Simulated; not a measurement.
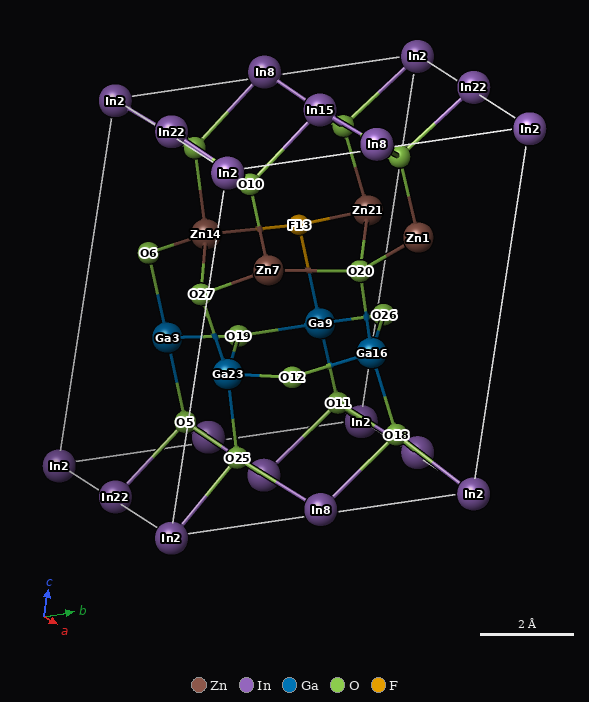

The starting structure (ball-and-stick view of the reduced cell, seen slightly off an axis; atoms are numbered from 1 in the order of the input). An atom can appear more than once, as a periodic image.

## Zn4In4Ga4O14F (charge +2): nudged elastic band (part 1 of 3)

Zn4In4Ga4O14F (defect cell, 27 atoms in the cell, total charge +2), computed with DFT PBE, scalar-relativistic, plane waves, PAW, PAW set soft_1, spin-polarised.

The structure derives from a Materials Project entry. It belongs to a series of runs on one base structure; here: band between the two ends. Figures and captions count atoms from 1; the log counts them from 0 in places.

The program's output:
```
Warning: neb: disabling space-group detection — the band's intermediate images generally break the endpoint symmetry, so no spatial operation reduces the k-mesh or symmetrises the density, except that a semilocal band can use its path's symmetry ahead of convergence; time reversal is kept, so that k and −k are solved as one point where they differ and the mesh holds both, and exact exchange and, on two spinor components, a DFT+U term hold to it where the run has them: on two components no moment then forms, and a state that bears one, which a typed moment (crystal.atoms[].spin; refused beside efield: under a hybrid functional) reaches, can lie lower, under hf by electronvolts; crystal.symmetry.detect: false (a key that needs symmetry detection or time reversal refuses this as the deck is read) with time_reversal: false beside it drops time reversal too
basis.fft_grid_basis auto: the FFT boxes are laid along the combinations [[1, 0, -1], [0, 1, -1], [0, 0, 1]] of the cell's own vectors, 6.721, 6.721 and 9.538 Å long. The dense box has 45×45×64 points. Along the cell's own vectors, as sized, it would have 64×64×64, 2.02 times as many. basis.fft_grid_basis: typed keeps the cell's own vectors: state it where this run's energies or levels are differenced outside the engine with another run's, or held beside a run that keeps those vectors.
Engine: dft, aarch64-unknown-linux-gnu
Pseudopotentials: kind: paw
Pseudopotential: Zn, paw, valence charge 12, recommended cutoff 420 eV (normal), [file]
Pseudopotential: In, paw, valence charge 13, recommended cutoff 420 eV (normal), [file]
Pseudopotential: Ga, paw, valence charge 13, recommended cutoff 420 eV (normal), [file]
Pseudopotential: O, paw, valence charge 6, recommended cutoff 420 eV (normal), [file]
Pseudopotential: F, paw, valence charge 7, recommended cutoff 420 eV (normal), [file]
Functional definition: PBE
  parameter kappa = 0.804
  parameter beta = 0.06672455060314922
  exchange = pbe_x(kappa = kappa, mu = beta*pi^2/3)
  correlation = pbe_c(beta = beta)
parallel-image band execution: 4 concurrent image workers
NEB image 0
Crystal: 27 atoms, lattice volume = 340.899 Å³
Basis set: ecut = 420 eV, 6689 PW (Γ), FFT grids on a1−a3, a2−a3, a3, exchange–correlation on 90×90×128 points (8 copies of the dense FFT grid, shifted against one another)
Bands: 148, of which v1, the nominal top of the filled ones, is band 121 counted from 1 (120 counted from 0)
Symmetry: 1 space group operations
k-points: 8
Non-local potential: Zn, projectors of the file, l = 0: 2, l = 1: 2, l = 2: 3, l = 3: 1
Non-local potential: In, projectors of the file, l = 0: 2, l = 1: 2, l = 2: 2, l = 3: 1
Non-local potential: Ga, projectors of the file, l = 0: 2, l = 1: 2, l = 2: 3, l = 3: 1
Non-local potential: O, projectors of the file, l = 0: 2, l = 1: 2, l = 2: 1
Non-local potential: F, projectors of the file, l = 0: 2, l = 1: 2, l = 2: 1
PAW form: soft (Blöchl's): semilocal exchange-correlation on the pseudo side does not see the compensation charge
PAW one-centre angular grid: Zn, 590 points (default); XC on 64 Gauss nodes
PAW one-centre angular grid: In, 590 points (default); XC on 64 Gauss nodes
PAW one-centre angular grid: Ga, 590 points (default); XC on 64 Gauss nodes
PAW one-centre angular grid: O, 110 points (default); XC on 64 Gauss nodes
PAW one-centre angular grid: F, 110 points (default); XC on 64 Gauss nodes
Initial density: superposition of atomic densities (chi_scale 0.1, normalization cell, long waves kept (reshape's long-wave potential 0.25 eV rms))
Initial wavefunctions: pseudopotential atomic-orbital guess
Functional: x = pbe(κ = 0.804, μ = 0.2195149727645171), c = pbe(β = 0.06672455060314922)
SCF iter   1: F=—  HF=-59593.159483 eV  |F-HF|=—  |Δ(HF+E_count)|=         —  Δρ=8.51e-2 (↑8.51e-2 ↓8.51e-2)  dr2=8.99e1  dr2_m=0.00e0  M=0.000 μB ∫|m|=0.000 μB  β_m=0.30  ethr=3.10e-3  ⟨swp⟩=5.0  Hψ=4081  notcnv=0  defer=74
preconditioner: auto → Resta (q_TF=auto, 2.575 Å⁻¹)  ε∞=4.5  [insulator: Δε(μ)=0.214 eV  Ē_g=16.610 eV  σ=0.020 eV  W_gap=0.67  n_scr=96 (ndim 8)  ℏωp=31.2 eV  f_vac=0.002  D(μ)=8.76/eV (n_scr^D=52)  ε∞_Penn≈4.5]
spin=Collinear: Resta preconditioning applied to the charge; magnetization (m = ρ↑ − ρ↓) channel mixes plain (no charge-response kernel on spin).
SCF iter   2: F=—  HF=-59579.779555 eV  |F-HF|=—  |Δ(HF+E_count)|=    1.34e1  Δρ=3.87e-2 (↑3.87e-2 ↓3.87e-2)  dr2=1.30e1  dr2_m=0.00e0  M=0.000 μB ∫|m|=0.000 μB  β_m=0.33  ethr=3.10e-3  ⟨swp⟩=4.0  Hψ=2797  notcnv=0  defer=162
SCF iter   3: F=—  HF=-59576.880065 eV  |F-HF|=—  |Δ(HF+E_count)|=    2.90e0  Δρ=2.26e-2 (↑2.26e-2 ↓2.26e-2)  dr2=5.19e0  dr2_m=0.00e0  M=0.000 μB ∫|m|=0.000 μB  β_m=0.56  ethr=3.10e-3  ⟨swp⟩=2.0  Hψ=2374  notcnv=0  defer=178
SCF iter   4: F=—  HF=-59574.954737 eV  |F-HF|=—  |Δ(HF+E_count)|=    1.93e0  Δρ=4.75e-3 (↑4.75e-3 ↓4.75e-3)  dr2=4.44e-1  dr2_m=0.00e0  M=0.000 μB ∫|m|=0.000 μB  β_m=0.57  ethr=2.16e-3  ⟨swp⟩=2.0  Hψ=2371  notcnv=0  defer=181
SCF iter   5: F=—  HF=-59574.928730 eV  |F-HF|=—  |Δ(HF+E_count)|=   2.60e-2  Δρ=3.67e-3 (↑3.67e-3 ↓3.67e-3)  dr2=1.56e-1  dr2_m=0.00e0  M=0.000 μB ∫|m|=0.000 μB  β_m=0.79  ethr=1.84e-4  ⟨swp⟩=3.0  Hψ=1898  notcnv=0  defer=181
SCF iter   6: F=—  HF=-59574.959335 eV  |F-HF|=—  |Δ(HF+E_count)|=   3.06e-2  Δρ=1.92e-3 (↑1.92e-3 ↓1.92e-3)  dr2=3.12e-2  dr2_m=0.00e0  M=0.000 μB ∫|m|=0.000 μB  β_m=0.71  ethr=6.46e-5  ⟨swp⟩=3.0  Hψ=2246  notcnv=0  defer=181
SCF iter   7: F=—  HF=-59574.954418 eV  |F-HF|=—  |Δ(HF+E_count)|=   4.92e-3  Δρ=5.75e-4 (↑5.75e-4 ↓5.75e-4)  dr2=3.48e-3  dr2_m=0.00e0  M=0.000 μB ∫|m|=0.000 μB  β_m=0.72  ethr=1.29e-5  ⟨swp⟩=2.1  Hψ=1978  notcnv=0  defer=181
SCF iter   8: F=—  HF=-59574.955418 eV  |F-HF|=—  |Δ(HF+E_count)|=   1.00e-3  Δρ=2.58e-4 (↑2.58e-4 ↓2.58e-4)  dr2=7.94e-4  dr2_m=0.00e0  M=0.000 μB ∫|m|=0.000 μB  β_m=0.82  ethr=1.44e-6  ⟨swp⟩=2.0  Hψ=1999  notcnv=0  defer=181
SCF iter   9: F=—  HF=-59574.956068 eV  |F-HF|=—  |Δ(HF+E_count)|=   6.50e-4  Δρ=2.06e-4 (↑2.06e-4 ↓2.06e-4)  dr2=4.72e-4  dr2_m=0.00e0  M=0.000 μB ∫|m|=0.000 μB  β_m=0.69  ethr=3.29e-7  ⟨swp⟩=2.0  Hψ=1971  notcnv=0  defer=181
SCF iter  10: F=—  HF=-59574.956051 eV  |F-HF|=—  |Δ(HF+E_count)|=   1.70e-5  Δρ=3.53e-5 (↑3.53e-5 ↓3.53e-5)  dr2=1.43e-5  dr2_m=0.00e0  M=0.000 μB ∫|m|=0.000 μB  β_m=0.74  ethr=1.96e-7  ⟨swp⟩=2.0  Hψ=1960  notcnv=0  defer=181
SCF iter  11: F=—  HF=-59574.956075 eV  |F-HF|=—  |Δ(HF+E_count)|=   2.45e-5  Δρ=2.20e-5 (↑2.20e-5 ↓2.20e-5)  dr2=4.97e-6  dr2_m=0.00e0  M=0.000 μB ∫|m|=0.000 μB  β_m=0.80  ethr=5.93e-9  ⟨swp⟩=2.0  Hψ=1989  notcnv=0  defer=181
SCF iter  12: F=—  HF=-59574.956079 eV  |F-HF|=—  |Δ(HF+E_count)|=   3.63e-6  Δρ=1.54e-5 (↑1.54e-5 ↓1.54e-5)  dr2=2.45e-6  dr2_m=0.00e0  M=0.000 μB ∫|m|=0.000 μB  β_m=0.71  ethr=2.06e-9  ⟨swp⟩=2.0  Hψ=1968  notcnv=0  defer=181
SCF iter  13: F=—  HF=-59574.956079 eV  |F-HF|=—  |Δ(HF+E_count)|=   1.93e-7  Δρ=4.10e-6 (↑4.10e-6 ↓4.10e-6)  dr2=1.97e-7  dr2_m=0.00e0  M=0.000 μB ∫|m|=0.000 μB  β_m=0.72  ethr=1.01e-9  ⟨swp⟩=2.0  Hψ=1968  notcnv=0  defer=181
SCF iter  14: F=-59574.956079 eV  HF=-59574.956079 eV  |F-HF|=1.96e-10  |Δ(HF+E_count)|=   8.18e-8  Δρ=2.56e-6 (↑2.56e-6 ↓2.56e-6)  dr2=5.33e-8  dr2_m=0.00e0  M=0.000 μB ∫|m|=0.000 μB  ethr=4.15e-11  ⟨swp⟩=4.0  Hψ=3487  notcnv=0
SCF 1 converged in 14 iterations: F = -59574.956079 eV  dr2 = 5.33e-8
  greatest PAW one-centre occupation: 0.997 electrons in one spin orbital (limit 2), on the Ga atom at site 2 (counted from 0), in its partial waves of l = 2
NSCF: frozen V_eff on 8 k-points
NEB image 6
Initial density: superposition of atomic densities (chi_scale 0.1, normalization cell, long waves kept (reshape's long-wave potential 0.91 eV rms))
SCF iter   1: F=—  HF=-59595.229383 eV  |F-HF|=—  |Δ(HF+E_count)|=         —  Δρ=8.83e-2 (↑8.83e-2 ↓8.83e-2)  dr2=1.13e2  dr2_m=0.00e0  M=0.000 μB ∫|m|=0.000 μB  β_m=0.30  ethr=3.10e-3  ⟨swp⟩=6.0  Hψ=4481  notcnv=0  defer=6
preconditioner: auto → Resta (q_TF=auto, 2.575 Å⁻¹)  ε∞=4.5  [insulator: Δε(μ)=0.143 eV  Ē_g=16.632 eV  σ=0.020 eV  W_gap=0.94  n_scr=96 (ndim 8)  ℏωp=31.2 eV  f_vac=0.006  D(μ)=1.05/eV (n_scr^D=2)  ε∞_Penn≈4.5]
spin=Collinear: Resta preconditioning applied to the charge; magnetization (m = ρ↑ − ρ↓) channel mixes plain (no charge-response kernel on spin).
[...]
preconditioner: auto → Kerker (q_TF=auto, 2.575 Å⁻¹)  [metal: Δε(μ)=0.034 eV  Ē_g=16.125 eV  σ=0.020 eV  W_gap=0.38  n_scr=96 (ndim 8)  ℏωp=31.2 eV  f_vac=0.005  D(μ)=7.15/eV (n_scr^D=34)]
spin=Collinear: Kerker preconditioning applied to the charge; magnetization (m = ρ↑ − ρ↓) channel mixes plain (no charge-response kernel on spin).
NSCF: frozen V_eff on 8 k-points
NEB end point (image 0): max|allowed force component| = 3.859e-2 eV/Å (the criterion of neb.relax_end_points is 1.000e-2)
NEB end point (image 6): max|allowed force component| = 2.500e-2 eV/Å (the criterion of neb.relax_end_points is 1.000e-2)
NEB image 1
Initial density: superposition of atomic densities (chi_scale 0.1, normalization cell, long waves kept (reshape's long-wave potential 0.37 eV rms))
preconditioner: auto → Resta (q_TF=auto, 2.575 Å⁻¹)  ε∞=4.5  [insulator: Δε(μ)=0.107 eV  Ē_g=16.607 eV  σ=0.020 eV  W_gap=0.87  n_scr=96 (ndim 8)  ℏωp=31.2 eV  f_vac=0.002  D(μ)=2.94/eV (n_scr^D=14)  ε∞_Penn≈4.5]
spin=Collinear: Resta preconditioning applied to the charge; magnetization (m = ρ↑ − ρ↓) channel mixes plain (no charge-response kernel on spin).
preconditioner: auto → Kerker (q_TF=auto, 2.575 Å⁻¹)  [metal: Δε(μ)=0.020 eV  Ē_g=16.055 eV  σ=0.020 eV  W_gap=0.25  n_scr=96 (ndim 8)  ℏωp=31.2 eV  f_vac=0.003  D(μ)=11.04/eV (n_scr^D=90)]
spin=Collinear: Kerker preconditioning applied to the charge; magnetization (m = ρ↑ − ρ↓) channel mixes plain (no charge-response kernel on spin).
NEB image 2
Initial density: superposition of atomic densities (chi_scale 0.1, normalization cell, long waves kept (reshape's long-wave potential 0.50 eV rms))
preconditioner: auto → Kerker (q_TF=auto, 2.575 Å⁻¹)  [metal: Δε(μ)=0.031 eV  Ē_g=16.592 eV  σ=0.020 eV  W_gap=0.35  n_scr=96 (ndim 8)  ℏωp=31.2 eV  f_vac=0.002  D(μ)=7.30/eV (n_scr^D=34)]
spin=Collinear: Kerker preconditioning applied to the charge; magnetization (m = ρ↑ − ρ↓) channel mixes plain (no charge-response kernel on spin).
preconditioner: auto → Resta (q_TF=auto, 2.575 Å⁻¹)  ε∞=4.8  [insulator: Δε(μ)=0.182 eV  Ē_g=16.102 eV  σ=0.020 eV  W_gap=0.98  n_scr=96 (ndim 8)  ℏωp=31.2 eV  f_vac=0.002  D(μ)=0.36/eV (n_scr^D=0)  ε∞_Penn≈4.8]
spin=Collinear: Resta preconditioning applied to the charge; magnetization (m = ρ↑ − ρ↓) channel mixes plain (no charge-response kernel on spin).
NEB image 3
Initial density: superposition of atomic densities (chi_scale 0.1, normalization cell, long waves kept (reshape's long-wave potential 0.62 eV rms))
preconditioner: auto → Resta (q_TF=auto, 2.575 Å⁻¹)  ε∞=4.5  [insulator: Δε(μ)=0.458 eV  Ē_g=16.585 eV  σ=0.020 eV  W_gap=0.56  n_scr=96 (ndim 8)  ℏωp=31.2 eV  f_vac=0.002  D(μ)=7.43/eV (n_scr^D=34)  ε∞_Penn≈4.5]
spin=Collinear: Resta preconditioning applied to the charge; magnetization (m = ρ↑ − ρ↓) channel mixes plain (no charge-response kernel on spin).
NEB image 4
Initial density: superposition of atomic densities (chi_scale 0.1, normalization cell, long waves kept (reshape's long-wave potential 0.73 eV rms))
preconditioner: auto → Kerker (q_TF=auto, 2.575 Å⁻¹)  [metal: Δε(μ)=0.031 eV  Ē_g=16.604 eV  σ=0.020 eV  W_gap=0.35  n_scr=96 (ndim 8)  ℏωp=31.2 eV  f_vac=0.003  D(μ)=7.33/eV (n_scr^D=34)]
spin=Collinear: Kerker preconditioning applied to the charge; magnetization (m = ρ↑ − ρ↓) channel mixes plain (no charge-response kernel on spin).
preconditioner: auto → Resta (q_TF=auto, 2.575 Å⁻¹)  ε∞=4.8  [insulator: Δε(μ)=0.064 eV  Ē_g=16.121 eV  σ=0.020 eV  W_gap=0.65  n_scr=96 (ndim 8)  ℏωp=31.2 eV  f_vac=0.002  D(μ)=4.83/eV (n_scr^D=22)  ε∞_Penn≈4.8]
spin=Collinear: Resta preconditioning applied to the charge; magnetization (m = ρ↑ − ρ↓) channel mixes plain (no charge-response kernel on spin).
NEB image 5
Initial density: superposition of atomic densities (chi_scale 0.1, normalization cell, long waves kept (reshape's long-wave potential 0.82 eV rms))
preconditioner: auto → Resta (q_TF=auto, 2.575 Å⁻¹)  ε∞=4.5  [insulator: Δε(μ)=0.151 eV  Ē_g=16.622 eV  σ=0.020 eV  W_gap=0.95  n_scr=96 (ndim 8)  ℏωp=31.2 eV  f_vac=0.004  D(μ)=0.77/eV (n_scr^D=0)  ε∞_Penn≈4.5]
spin=Collinear: Resta preconditioning applied to the charge; magnetization (m = ρ↑ − ρ↓) channel mixes plain (no charge-response kernel on spin).
NEB iter   1: max|band force component| = 3.931e0 eV/Å  barrier→ = 1.0239 eV  barrier← = 1.1129 eV  Δτ_max = 0.0739 Å  (107 SCF iters)
  M     (μB):  +0.0000  +0.0000  +0.0000  +0.0000  +0.0000  +0.0000  +0.0000
  M_abs (μB):   0.0000   0.0000   0.0000   0.0000   0.0000   0.0000   0.0000
NEB image 1
Initial density: handed on by an earlier stage of this run
Initial wavefunctions: those handed on with the density
preconditioner: auto → Kerker (q_TF=auto, 2.575 Å⁻¹)  [metal: Δε(μ)=0.040 eV  Ē_g=15.168 eV  σ=0.020 eV  W_gap=0.44  n_scr=96 (ndim 8)  ℏωp=31.2 eV  f_vac=0.052  D(μ)=6.79/eV (n_scr^D=34)]
spin=Collinear: Kerker preconditioning applied to the charge; magnetization (m = ρ↑ − ρ↓) channel mixes plain (no charge-response kernel on spin).
NEB image 2
preconditioner: auto → Resta (q_TF=auto, 2.575 Å⁻¹)  ε∞=5.2  [insulator: Δε(μ)=0.108 eV  Ē_g=15.184 eV  σ=0.020 eV  W_gap=0.50  n_scr=96 (ndim 8)  ℏωp=31.2 eV  f_vac=0.053  D(μ)=6.58/eV (n_scr^D=28)  ε∞_Penn≈5.2]
spin=Collinear: Resta preconditioning applied to the charge; magnetization (m = ρ↑ − ρ↓) channel mixes plain (no charge-response kernel on spin).
NEB image 3
preconditioner: auto → Resta (q_TF=auto, 2.575 Å⁻¹)  ε∞=5.2  [insulator: Δε(μ)=0.160 eV  Ē_g=15.178 eV  σ=0.020 eV  W_gap=0.96  n_scr=96 (ndim 8)  ℏωp=31.2 eV  f_vac=0.055  D(μ)=0.62/eV (n_scr^D=0)  ε∞_Penn≈5.2]
spin=Collinear: Resta preconditioning applied to the charge; magnetization (m = ρ↑ − ρ↓) channel mixes plain (no charge-response kernel on spin).
NEB image 4
preconditioner: auto → Resta (q_TF=auto, 2.575 Å⁻¹)  ε∞=5.2  [insulator: Δε(μ)=0.106 eV  Ē_g=15.192 eV  σ=0.020 eV  W_gap=0.86  n_scr=96 (ndim 8)  ℏωp=31.2 eV  f_vac=0.059  D(μ)=2.15/eV (n_scr^D=2)  ε∞_Penn≈5.2]
spin=Collinear: Resta preconditioning applied to the charge; magnetization (m = ρ↑ − ρ↓) channel mixes plain (no charge-response kernel on spin).
NEB image 5
preconditioner: auto → Resta (q_TF=auto, 2.575 Å⁻¹)  ε∞=5.2  [insulator: Δε(μ)=0.585 eV  Ē_g=15.209 eV  σ=0.020 eV  W_gap=0.56  n_scr=96 (ndim 8)  ℏωp=31.2 eV  f_vac=0.057  D(μ)=8.11/eV (n_scr^D=52)  ε∞_Penn≈5.2]
spin=Collinear: Resta preconditioning applied to the charge; magnetization (m = ρ↑ − ρ↓) channel mixes plain (no charge-response kernel on spin).
NEB iter   2: max|band force component| = 9.467e-1 eV/Å  barrier→ = 0.7090 eV  barrier← = 0.7980 eV  Δτ_max = 0.0788 Å  (45 SCF iters)
[... from here on the SCF iterations and repeated set-up lines of each step are left out, up to the last step ...]
NEB image 1
NEB image 2
NEB image 3
NEB image 4
NEB image 5
NEB iter   3: max|band force component| = 2.189e0 eV/Å  barrier→ = 0.7275 eV  barrier← = 0.8165 eV  Δτ_max = 0.0079 Å  (49 SCF iters)
NEB image 1
NEB image 2
NEB image 3
NEB image 4
NEB image 5
NEB iter   4: max|band force component| = 1.778e0 eV/Å  barrier→ = 0.6929 eV  barrier← = 0.7819 eV  Δτ_max = 0.0142 Å  (32 SCF iters)
NEB image 1
NEB image 2
NEB image 3
NEB image 4
NEB image 5
NEB iter   5: max|band force component| = 1.070e0 eV/Å  barrier→ = 0.6448 eV  barrier← = 0.7339 eV  Δτ_max = 0.0178 Å  (35 SCF iters)
NEB image 1
NEB image 2
NEB image 3
NEB image 4
NEB image 5
NEB iter   6: max|band force component| = 5.770e-1 eV/Å  barrier→ = 0.6097 eV  barrier← = 0.6987 eV  Δτ_max = 0.0189 Å  (41 SCF iters)
NEB image 1
NEB image 2
NEB image 3
NEB image 4
NEB image 5
NEB iter   7: max|band force component| = 5.662e-1 eV/Å  barrier→ = 0.6011 eV  barrier← = 0.6901 eV  Δτ_max = 0.0021 Å  (41 SCF iters)
NEB image 1
NEB image 2
NEB image 3
NEB image 4
NEB image 5
NEB iter   8: max|band force component| = 4.662e-1 eV/Å  barrier→ = 0.5974 eV  barrier← = 0.6864 eV  CI = image 3  Δτ_max = 0.0039 Å  (26 SCF iters)
NEB image 1
NEB image 2
NEB image 3
NEB image 4
NEB image 5
NEB iter   9: max|band force component| = 3.511e-1 eV/Å  barrier→ = 0.5914 eV  barrier← = 0.6804 eV  CI = image 3  Δτ_max = 0.0050 Å  (30 SCF iters)
NEB image 1
NEB image 2
NEB image 3
NEB image 4
NEB image 5
NEB iter  10: max|band force component| = 3.239e-1 eV/Å  barrier→ = 0.5852 eV  barrier← = 0.6742 eV  CI = image 3  Δτ_max = 0.0054 Å  (31 SCF iters)
NEB image 1
NEB image 2
NEB image 3
NEB image 4
NEB image 5
NEB iter  11: max|band force component| = 2.891e-1 eV/Å  barrier→ = 0.5801 eV  barrier← = 0.6691 eV  CI = image 3  Δτ_max = 0.0065 Å  (32 SCF iters)
NEB image 1
NEB image 2
NEB image 3
NEB image 4
NEB image 5
NEB iter  12: max|band force component| = 3.450e-1 eV/Å  barrier→ = 0.5759 eV  barrier← = 0.6649 eV  CI = image 3  Δτ_max = 0.0073 Å  (33 SCF iters)
NEB image 1
NEB image 2
NEB image 3
NEB image 4
NEB image 5
NEB iter  13: max|band force component| = 4.171e-1 eV/Å  barrier→ = 0.5713 eV  barrier← = 0.6603 eV  CI = image 3  Δτ_max = 0.0086 Å  (33 SCF iters)
NEB image 1
NEB image 2
NEB image 3
NEB image 4
NEB image 5
NEB iter  14: max|band force component| = 3.560e-1 eV/Å  barrier→ = 0.5651 eV  barrier← = 0.6541 eV  CI = image 3  Δτ_max = 0.0099 Å  (35 SCF iters)
NEB image 1
NEB image 2
NEB image 3
NEB image 4
NEB image 5
NEB iter  15: max|band force component| = 1.801e-1 eV/Å  barrier→ = 0.5584 eV  barrier← = 0.6474 eV  CI = image 3  Δτ_max = 0.0110 Å  (33 SCF iters)
NEB image 1
NEB image 2
NEB image 3
NEB image 4
NEB image 5
NEB iter  16: max|band force component| = 1.366e-1 eV/Å  barrier→ = 0.5541 eV  barrier← = 0.6432 eV  CI = image 3  Δτ_max = 0.0115 Å  (33 SCF iters)
  M     (μB):  +0.0000  +0.0000  +0.0000  +0.0000  +0.0000  +0.0000  +0.0000
  M_abs (μB):   0.0000   0.0000   0.0000   0.0000   0.0000   0.0000   0.0000
NEB image 1
preconditioner: auto → Resta (q_TF=auto, 2.575 Å⁻¹)  ε∞=5.2  [insulator: Δε(μ)=0.139 eV  Ē_g=15.181 eV  σ=0.020 eV  W_gap=0.56  n_scr=96 (ndim 8)  ℏωp=31.2 eV  f_vac=0.052  D(μ)=8.20/eV (n_scr^D=52)  ε∞_Penn≈5.2]
spin=Collinear: Resta preconditioning applied to the charge; magnetization (m = ρ↑ − ρ↓) channel mixes plain (no charge-response kernel on spin).
NEB image 2
preconditioner: auto → Resta (q_TF=auto, 2.575 Å⁻¹)  ε∞=5.2  [insulator: Δε(μ)=0.130 eV  Ē_g=15.160 eV  σ=0.020 eV  W_gap=0.51  n_scr=96 (ndim 8)  ℏωp=31.2 eV  f_vac=0.055  D(μ)=6.60/eV (n_scr^D=34)  ε∞_Penn≈5.2]
spin=Collinear: Resta preconditioning applied to the charge; magnetization (m = ρ↑ − ρ↓) channel mixes plain (no charge-response kernel on spin).
NEB image 3
preconditioner: auto → Resta (q_TF=auto, 2.575 Å⁻¹)  ε∞=5.2  [insulator: Δε(μ)=0.166 eV  Ē_g=15.183 eV  σ=0.020 eV  W_gap=0.97  n_scr=96 (ndim 8)  ℏωp=31.2 eV  f_vac=0.059  D(μ)=0.58/eV (n_scr^D=0)  ε∞_Penn≈5.2]
spin=Collinear: Resta preconditioning applied to the charge; magnetization (m = ρ↑ − ρ↓) channel mixes plain (no charge-response kernel on spin).
NEB image 4
preconditioner: auto → Resta (q_TF=auto, 2.575 Å⁻¹)  ε∞=5.2  [insulator: Δε(μ)=0.181 eV  Ē_g=15.198 eV  σ=0.020 eV  W_gap=0.98  n_scr=96 (ndim 8)  ℏωp=31.2 eV  f_vac=0.063  D(μ)=0.37/eV (n_scr^D=0)  ε∞_Penn≈5.2]
spin=Collinear: Resta preconditioning applied to the charge; magnetization (m = ρ↑ − ρ↓) channel mixes plain (no charge-response kernel on spin).
NEB image 5
preconditioner: auto → Resta (q_TF=auto, 2.575 Å⁻¹)  ε∞=5.2  [insulator: Δε(μ)=0.612 eV  Ē_g=15.204 eV  σ=0.020 eV  W_gap=0.52  n_scr=96 (ndim 8)  ℏωp=31.2 eV  f_vac=0.060  D(μ)=7.94/eV (n_scr^D=52)  ε∞_Penn≈5.2]
spin=Collinear: Resta preconditioning applied to the charge; magnetization (m = ρ↑ − ρ↓) channel mixes plain (no charge-response kernel on spin).
NEB iter  17: max|band force component| = 2.427e-1 eV/Å  barrier→ = 0.5522 eV  barrier← = 0.6412 eV  CI = image 3  Δτ_max = 0.0114 Å  (34 SCF iters)
  M     (μB):  +0.0000  +0.0000  +0.0000  +0.0000  +0.0000  +0.0000  +0.0000
  M_abs (μB):   0.0000   0.0000   0.0000   0.0000   0.0000   0.0000   0.0000
```

The PBE path search behind this (27 atoms in its input) needed 24 min of wall time on 4 threads of Arm Neoverse V2, with a peak memory of 4.9 GiB. The command was `dft run input.yaml --threads 4 --pin off --max-ram 10240MiB --backend cpu --events-out ev --progress --plain --runs-dir out`. The host was shared, and the program was a development build.
